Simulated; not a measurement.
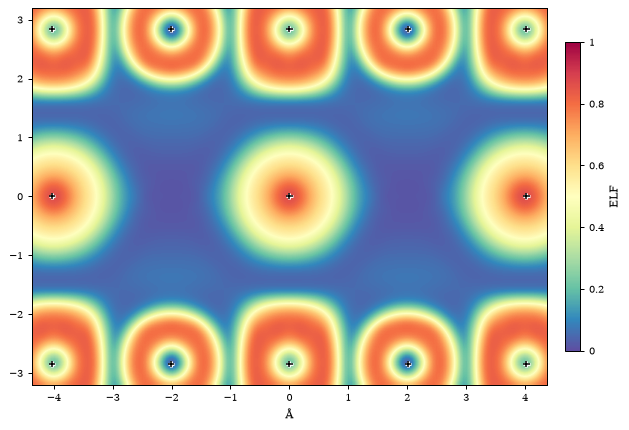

The ELF on a plane through atoms (crosses mark nuclei in the plane).

Level of theory: Kohn-Sham DFT of a periodic cell, HSE06, built-in PAW.

Candidates:
A. MoSe2, a = 3.29 Å, b = 3.29 Å, c = 12.90 Å, α = 90.00°, β = 90.00°, γ = 120.00°. Space group P6₃/mmc; not relaxed (largest force 0.6 eV/Å); computed pressure about 4 GPa in this cell.
B. NbAgO3, a = 4.02 Å, b = 4.02 Å, c = 4.02 Å, α = 90.00°, β = 90.00°, γ = 90.00°. Space group Pm-3m; a cell that goes back to a database of computed crystals (as listed there, or changed since), not necessarily the ambient phase; computed pressure about −11 GPa in this cell.
C. SnO2, a = 4.74 Å, b = 4.74 Å, c = 3.19 Å, α = 90.00°, β = 90.00°, γ = 90.00°. Space group P4₂/mnm.

Which system is this?

Candidate B: NbAgO3 on the (011) plane of the conventional cell, which holds Ag, Nb and O. Nb–O (2.01 Å): the ELF peaks at about 0.80 in the valence shell of O, 0.6 Å from its nucleus, and drops to about 0.20 between the two atoms: no localised pair shows between them. Ag–O (2.85 Å): the ELF is about 0.05 at the midpoint; no localised pair shows between them.

Timing: 3 timed runs behind this (HSE06 band structure; inputs of 5 to 6 atoms) took 70 s to 2.4 min of wall time each, on one NVIDIA H100 GPU, with 2 threads of AMD EPYC 7R13 (Zen 3). The hosts were shared, so the times are rough. The program was a development build.
